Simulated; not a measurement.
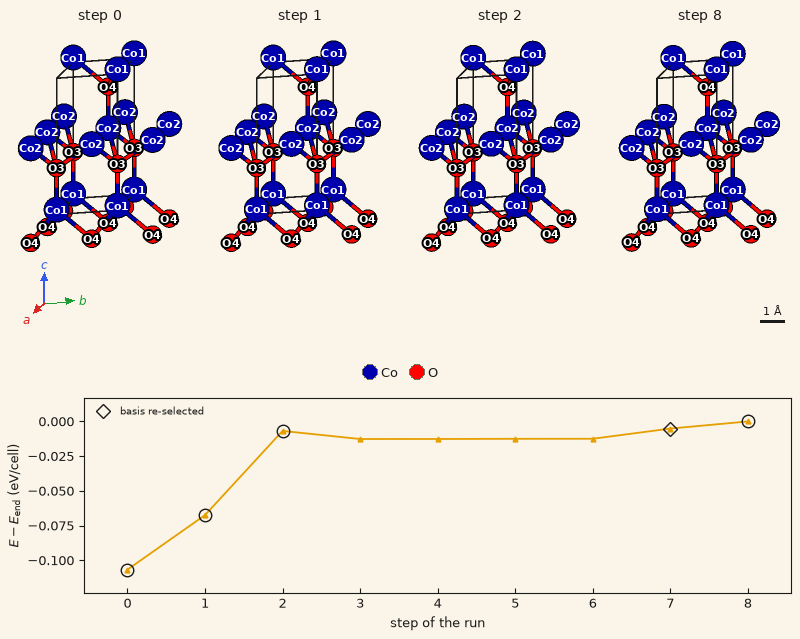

Frames of a relaxation of solid CoO (set up in P6_3mc), marked on the history of the run. A ball-and-stick model of the cell of the calculation, seen slightly off an axis.

Case: relaxed at 15 GPa.

The calculation used DFT PBEsol, scalar-relativistic, plane waves, PAW. Set-up: plane-wave cutoff 420 eV; k-point mesh 18 × 18 × 8; occupations gaussian; smearing width 0.2 eV; target pressure 15 GPa; collinear spin; cell and atoms relaxed; force threshold 0.001 eV/Å; at most 60 steps.

Describe the path.

The run was cut off at its time limit before it had confirmed the relaxation, so the last structure need not be the relaxed one. The energy rises by 0.107 eV per cell of the calculation in 7 accepted moves (8 points after the start). With the target pressure of 15 GPa, the enthalpy E + pV changes by −58.1 meV per cell of the calculation. Largest force component: 0.00081 eV/Å at the start, 0.00076 eV/Å at the end. The pressure goes from 5.00 to 15.00 GPa. At 1 point the geometry stayed and the basis and grid were re-selected for the new cell (energy shift of 7.3 meV per cell of the calculation at most each time). The largest moves relative to the cell, 0.006 Å, are those of Co1, Co2, O3 and O4. O4 goes along −c. By element the largest moves are O 0.006 Å, Co 0.006 Å. The drawn cell changes as follows: a = b 2.663 → 2.603 Å (−2.3 %), c 5.964 → 5.942 Å (−0.4 %); the volume changes by −4.8 %. Among the contacts that change: Co1–O4 1.926 → 1.903 Å, Co1–O3 1.822 → 1.803 Å. The space group stays P6_3mc (No. 186). Cost: 3 min on 2 threads of Intel(R) Xeon(R) 6975P-C (Granite Rapids), with other jobs on the host, peak memory 0.77 GiB. From step 0 to 1: volume −2.6 %, energy +39.2 meV per cell of the calculation. From step 1 to 2: volume −2.3 %, energy +60.6 meV per cell of the calculation. From step 2 to 8: energy +6.8 meV per cell of the calculation.
